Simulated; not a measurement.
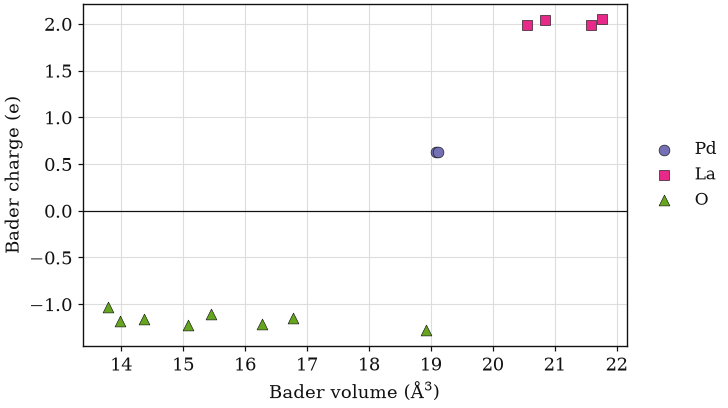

Bader charges of the atoms (positive: electrons lost), against the volumes of their basins.

Calculation on La2PdO4 (amorphous cell), 14 atoms in the cell; a = 6.39 Å, b = 6.39 Å, c = 6.39 Å, α = 90.00°, β = 90.00°, γ = 90.00°.

Method: DFT PBE, scalar-relativistic, plane waves, PAW, no spin polarisation, 2×2×2 k mesh, 420 eV cutoff, Gaussian smearing of 0.05 eV.

> Which way does charge flow, and how much?

The Bader charges are La from +1.99 to +2.05 e, Pd +0.63 e and O from −1.28 to −1.03 e. Summed over the cell, La gives up most (8.1 e) and O takes most (9.3 e).

> Which atoms take the most room?

La has the largest basins, 21.2 Å³ on average, and O the smallest, 15.6 Å³.

The atoms aren't at rest in this cell (largest force 0.5 eV/Å), so the relaxed material can differ.

The PBE single point behind this (14 atoms in its input) needed 20 s on 8 threads of Arm Neoverse V1, with a peak memory of 1.5 GiB. The host was shared with other jobs. The program was a development build.
